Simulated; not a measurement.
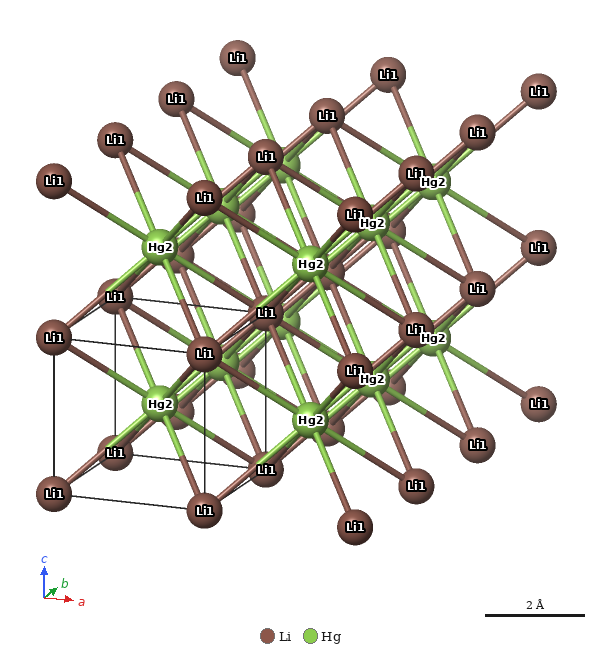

The starting point is a symmetric starting cell of LiHg. The picture is a ball-and-stick view of the cell of the calculation, repeated 2 × 3 × 2 with one cell outlined, seen slightly off an axis.

Computed with an electronic-structure code, DFT PBEsol, scalar-relativistic, plane waves, PAW. Set-up: plane-wave cutoff 420 eV; k-point mesh 12 × 12 × 12; occupations gaussian; smearing width 0.1 eV; no spin polarisation.

Now this is done to it. All lengths are scaled by +1.5 % (volume +4.5 %), the atoms keeping their fractional coordinates. No relaxation follows. The starting cell wasn't computed here and needn't be at equilibrium, so the pressure needn't be due to the change alone.

### What is the effect?

The pressure is −2.4 GPa (not all of it need come from the change, since the unchanged cell can be under pressure at this level too). All forces vanish by symmetry. Some distances before and after: Hg–Li 2.847 → 2.889 Å. The space group stays Pm-3m (No. 221).

Drawn alike, the variant:

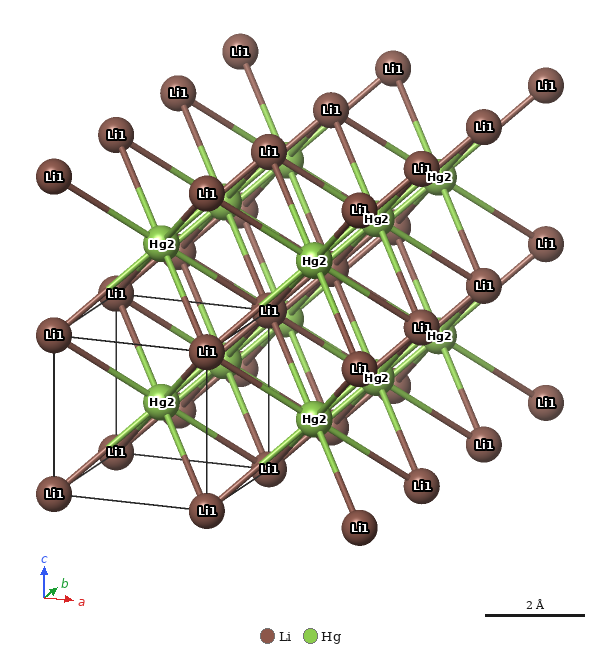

The PBEsol single point behind this (2 atoms in its input) took 4.2 s of wall time on one thread (processor not recorded). The program was a development build.
